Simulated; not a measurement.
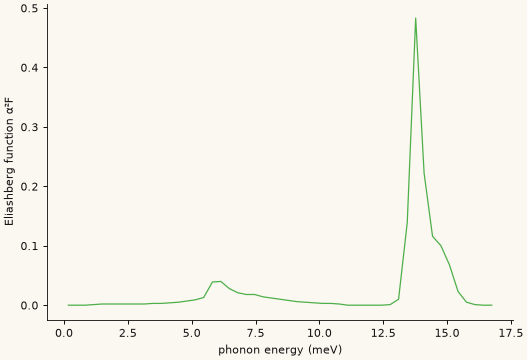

The plot gives the computed Eliashberg function α²F against phonon energy.

How it was computed, with an electronic-structure code: plane-wave density functional theory, PAW datasets, Methfessel-Paxton smearing 0.2 eV: Eliashberg function alpha2F from a displaced supercell, averaged over each step of the axis. Level: PBEsol, no spin polarisation.

For which of these solids was it computed?
A. LaBi, Fm-3m (No. 225), 35.2 Å³/atom
B. Bi₂Pd, I4/mmm (No. 139), 24.1 Å³/atom
C. ZrB, Fm-3m (No. 225), 14.4 Å³/atom

Answer. A, LaBi: Eliashberg function α²F from 0.000 to 0.483. The others give: Bi₂Pd, Eliashberg function α²F from 0.000 to 0.505; ZrB, Eliashberg function α²F from 0.000 to 1.248.

For Bi₂Pd, limits of the calculation: no spin-orbit coupling, which matters for these elements; not converged in the fine mesh; small supercell, couplings not converged in it.

For LaBi, limits of the calculation: no spin-orbit coupling, which matters for these elements; not converged in the fine mesh; small supercell, couplings not converged in it.

For ZrB, limits of the calculation: not converged in the fine mesh; small supercell, couplings not converged in it.

Cost: 3 timed runs behind this (PBEsol phonon) needed 28 s to 29 min of wall time each, on 8 threads of various Arm Neoverse and Intel Xeon processors. Launch command: `dft run input.yaml --threads 8 --pin off --max-ram 15360MiB --backend cpu --events-out ev --progress --plain --runs-dir out`. The hosts were shared, so the times are rough. The program was a development build.
